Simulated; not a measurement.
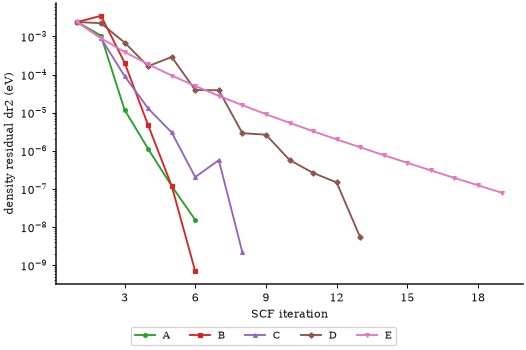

Several SCF runs on one cell, each with SCF settings of its own.
- system: HgTe (Fm-3m, 2 atoms in the cell)
- method: unnamed code, DFT, PBE, PAW, plane waves, scalar-relativistic; cutoff 420 eV, 6×6×6 k-mesh, Fermi–Dirac smearing of 0.1 eV
All start from atomic densities corrected by a trained network.
Iteration limit: 80.

A: MSR1 mixing, preconditioner kerker
B: Broyden, beta 1.0, history 16, no preconditioner
C: Anderson, beta 0.2, history 8, no preconditioner
D: Anderson, beta 0.02, history 8, no preconditioner
E: linear mixing, beta 0.2, no preconditioner

Q: How did each run end?

A: Run A converged in 6 iterations. Run B converged in 6 iterations. Run C converged in 8 iterations. Run D converged in 13 iterations. Run E converged in 19 iterations.

The converged runs agree in energy within 1 meV per atom.

Cost: 5 timed runs behind this (inputs of 2 atoms) took 0.45 to 0.66 s of wall time each (median 0.5 s), on 2 threads of Intel Xeon Gold 6455B (Sapphire Rapids). The hosts were shared, so the times are rough. The program was a development build.
